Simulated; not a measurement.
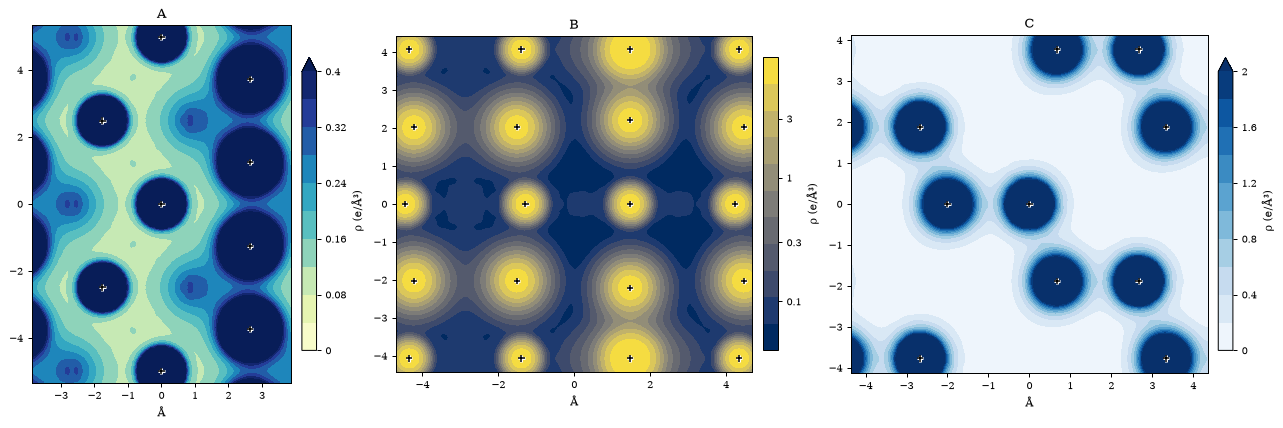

The valence electron density of 3 systems, each on a plane through atoms (crosses mark nuclei in the plane).

Method: DFT PBE, scalar-relativistic, plane waves, PAW.

System 1: MgCu$_{2}$, the (101) plane of the conventional cell. Space group Fd-3m; computed without spin polarisation.

```cif
data_structure
_symmetry_space_group_name_H-M 'P 1'
_symmetry_Int_Tables_number 1
_cell_length_a 7.0436
_cell_length_b 7.0436
_cell_length_c 7.0436
_cell_angle_alpha 90.000
_cell_angle_beta 90.000
_cell_angle_gamma 90.000
_cell_volume 349.46
loop_
_atom_site_label
_atom_site_type_symbol
_atom_site_fract_x
_atom_site_fract_y
_atom_site_fract_z
_atom_site_occupancy
Mg1 Mg 0.50000 0.00000 0.00000 1
Mg2 Mg 0.00000 0.50000 0.00000 1
Mg3 Mg 0.00000 0.00000 0.50000 1
Mg4 Mg 0.50000 0.50000 0.50000 1
Mg5 Mg 0.75000 0.25000 0.25000 1
Mg6 Mg 0.25000 0.75000 0.25000 1
Mg7 Mg 0.25000 0.25000 0.75000 1
Mg8 Mg 0.75000 0.75000 0.75000 1
Cu1 Cu 0.12500 0.12500 0.12500 1
Cu2 Cu 0.62500 0.62500 0.12500 1
Cu3 Cu 0.62500 0.12500 0.62500 1
Cu4 Cu 0.12500 0.62500 0.62500 1
Cu5 Cu 0.12500 0.37500 0.37500 1
Cu6 Cu 0.62500 0.87500 0.37500 1
Cu7 Cu 0.62500 0.37500 0.87500 1
Cu8 Cu 0.12500 0.87500 0.87500 1
Cu9 Cu 0.37500 0.37500 0.12500 1
Cu10 Cu 0.87500 0.87500 0.12500 1
Cu11 Cu 0.87500 0.37500 0.62500 1
Cu12 Cu 0.37500 0.87500 0.62500 1
Cu13 Cu 0.37500 0.12500 0.37500 1
Cu14 Cu 0.87500 0.62500 0.37500 1
Cu15 Cu 0.87500 0.12500 0.87500 1
Cu16 Cu 0.37500 0.62500 0.87500 1
```

System 2: Li$_{5}$OsO$_{6}$, the (101) plane of the conventional cell. Space group C2/m; a cell that goes back to a database of computed crystals (as listed there, or changed since), not necessarily the ambient phase; computed pressure about 4 GPa in this cell; spin-polarised.

System 3: ZnO, the (010) plane of the calculation cell. Space group F-43m; a cell that goes back to a database of computed crystals (as listed there, or changed since), not necessarily the ambient phase.

Which map belongs to which system?

Panel A is system 1, MgCu$_{2}$: the plane holds Mg and Cu. Cu–Cu (2.49 Å): ρ at the midpoint is about 0.31 e/Å³. Panel B is system 2, Li$_{5}$OsO$_{6}$: the plane holds Li, Os and O. Os–O (1.86 Å): the density is about 1.3 e/Å³ at the midpoint. Panel C is system 3, ZnO: the plane holds Zn and O. Zn–O (2.00 Å): the density is about 0.59 e/Å³ at the midpoint.

Wall times: PBE single point (2 runs, 12 to 32 atoms), 7 to 60 s each on 2 to 4 threads; PBE cell relaxation (6 atoms), 65 s on one thread. They ran on Arm Neoverse V1 or Arm Neoverse V2. Launch command of the longest: `dft run input.yaml --threads 1 --pin off --max-ram 2560MiB --backend cpu --events-out ev --progress --plain --runs-dir out`. Each time covers all that its run computed. The hosts were shared, and the program was a development build.
